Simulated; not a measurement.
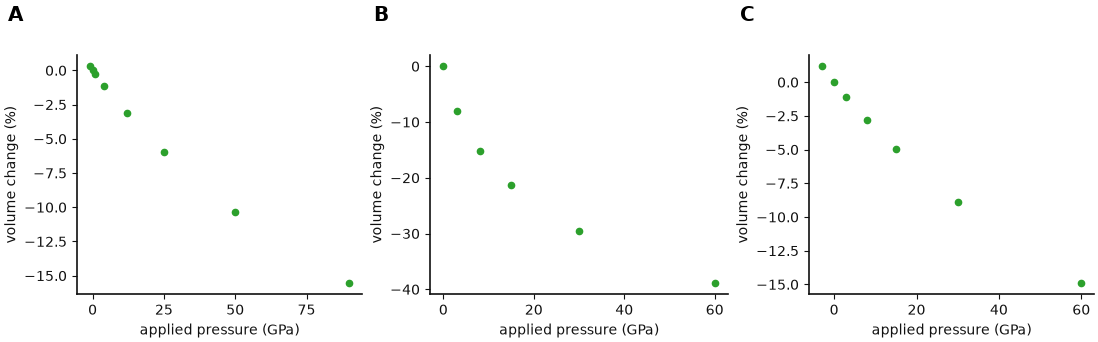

Each panel shows the volume change against applied pressure for one of these solids: HfN, Fm-3m (No. 225), 11.8 Å³/atom; Ir, Fm-3m (No. 225), 14.5 Å³/atom; SnS, Cmcm (No. 63), 25.1 Å³/atom.

How it was computed, with an electronic-structure code: volume, enthalpy and cell of a crystal along a series of hydrostatic pressures at zero temperature, keeping its symmetry; changes are against the given cell; the k mesh follows the cell and the gap; plane waves with PAW datasets, Γ-centred k mesh; energies extrapolated to zero smearing. Level: PBE, no spin polarisation.

Question: Match the panels to the solids.

Answer: A is Ir (volume change from −15.57 % to 0.30 %); B is SnS (volume change from −38.95 % to 0.00 %); C is HfN (volume change from −14.93 % to 1.18 %).

For HfN, limits of the calculation: far from the equilibrium volume; no spin polarisation, a magnetic state may lie lower; odd electron count without spin.

For Ir, limits of the calculation: far from the equilibrium volume.

For SnS, limits of the calculation: a crossing between the sampled k points may be missed; narrow smearing for a metal.

Timing: 21 timed runs behind this needed 11 s to 3.4 min of wall time each (median 22 s), on one thread of various Arm Neoverse and Intel Xeon processors. Launch command of the longest: `dft run input.yaml --threads 1 --pin off --max-ram 2560MiB --backend cpu --events-out ev --progress --plain --runs-dir out`. The hosts were shared with other jobs. The program was a development build.
